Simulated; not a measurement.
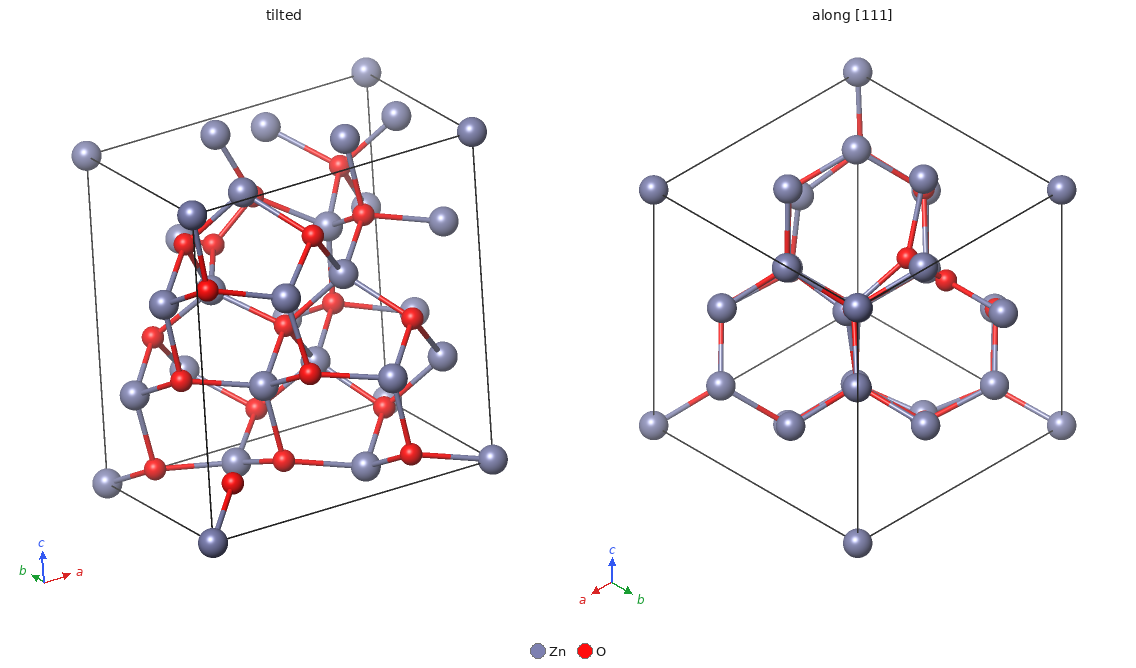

View slightly off an axis and along [111], drawn as a ball-and-stick model. The wireframe shows the simulation cell. Cell: a = 7.764 Å, b = 7.764 Å, c = 7.764 Å, α = 78.63°, β = 78.63°, γ = 78.63°.

Describe this structure.

The material is Zn18O19. Cell content 18 Zn, 19 O; Z = 1.

It goes back to a structure listed in the Materials Project, repeated into a supercell with a point defect put in. The atoms were relaxed in a fixed cell with DFT PBE, scalar-relativistic, plane waves, PAW.

The PBE relaxation behind this (37 atoms in its input) took 3.2 min of wall time on 4 threads of Intel Xeon 6975P-C (Granite Rapids), with a peak memory of 2.2 GiB. The host was shared, and the program was a development build.
